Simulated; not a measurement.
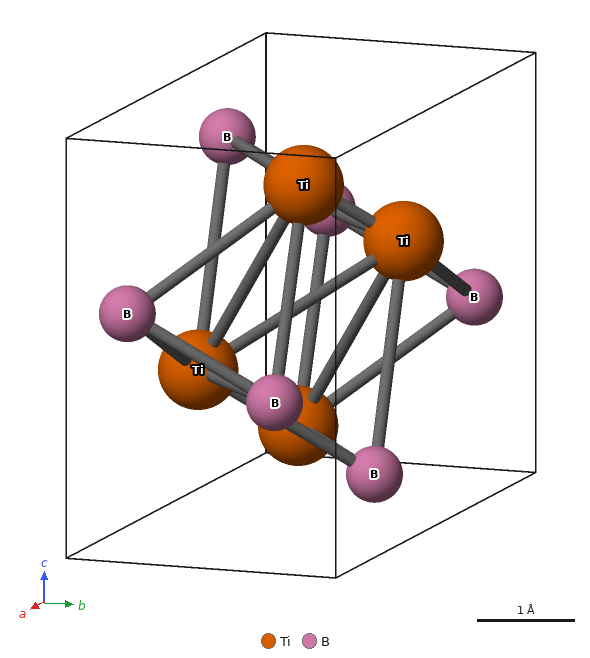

Structure drawing (ball-and-stick), viewed slightly off an axis. The parallelepiped is the conventional unit cell.

What composition does the cell have?

Answer. TiB. The cell holds 4 Ti, 4 B, counting shared atoms by their share.

Which of the Bravais lattices applies?

Answer. Primitive orthorhombic.

Space group?

Answer. Pnma (No. 62), with Ti on 4c and B on 4c.

The initial geometry was a structure based on an entry of the Crystallography Open Database. It was relaxed at fixed volume with DFT PBEsol, scalar-relativistic, plane waves, PAW.

At this level of theory the run's own cell isn't at rest (compressed, at 15 GPa), so its distances can differ from those at equilibrium, the more so the softer the solid.

A run of the PBEsol fixed-volume relaxation behind this (8 atoms in its input) took 62 s (wall time) on 2 threads of Arm Neoverse V1, with a peak memory of 0.6 GiB. The host was shared, and the program was a development build.
